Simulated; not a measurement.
Consider InS.

```yaml
crystal:
  lattice:
    - [4.38726, 0.00000, 0.00000]
    - [0.00000, 10.67363, 0.00000]
    - [0.00000, 0.00000, 3.94912]
  atoms:
    - { symbol: In, position: [0.12027, 0.12013, 0.00000] }
    - { symbol: In, position: [0.87973, 0.87987, 0.00000] }
    - { symbol: In, position: [0.62027, 0.37987, 0.50000] }
    - { symbol: In, position: [0.37973, 0.62013, 0.50000] }
    - { symbol: S, position: [0.98905, 0.34961, 0.00000] }
    - { symbol: S, position: [0.01095, 0.65039, 0.00000] }
    - { symbol: S, position: [0.48905, 0.15039, 0.50000] }
    - { symbol: S, position: [0.51095, 0.84961, 0.50000] }
```

Space group Pnnm.

Method: DFT PBEsol, scalar-relativistic, plane waves, PAW.

Predict the valence pseudo-density and electron localisation function between the atoms.

In–S (2.52 Å): the density is about 0.45 e/Å³ at the midpoint; the ELF peaks at about 0.85 in the valence shell of S, 0.8 Å from its nucleus, and is about 0.45 at the midpoint.
In–In (2.77 Å): the density is about 0.35 e/Å³ at the midpoint; the ELF reaches about 0.55 near the midpoint.

Metal or insulator at this level of theory?

It is gapped, with a Kohn–Sham gap of 0.89 eV on the k-point mesh, an upper bound to the gap of this method.

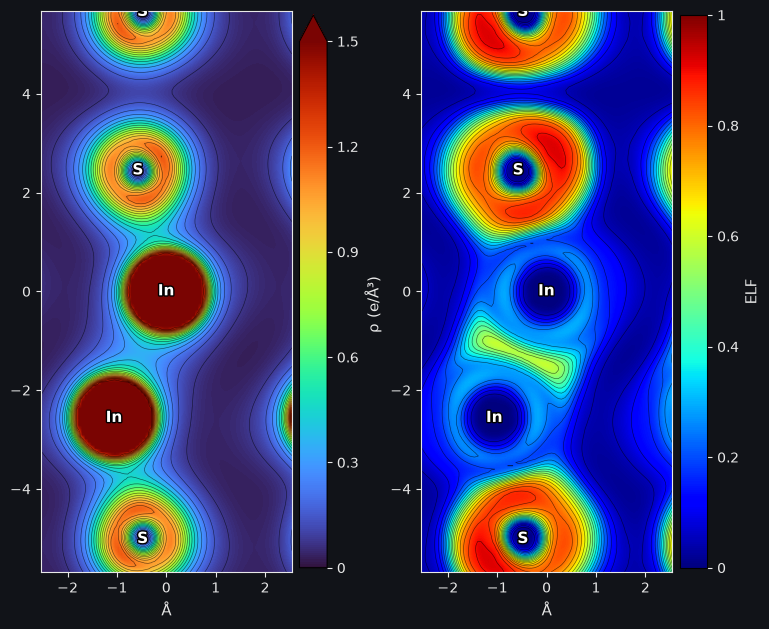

Computed valence pseudo-density and electron localisation function on the (001) plane of the conventional cell, in this order. 

Core electrons are frozen (PAW), and the valence fields are smoothed inside the atomic spheres.

Time and hardware: the PBEsol cell relaxation behind this (8 atoms in its input) needed 95 s (wall time) on 4 threads of AMD EPYC 7R13 (Zen 3), with a peak memory of 0.91 GiB. Launch command: `dft run input.yaml --threads 4 --pin off --max-ram 10240MiB --backend cpu --events-out ev --progress --plain --runs-dir out`. The host was shared with other jobs. The program was a development build.
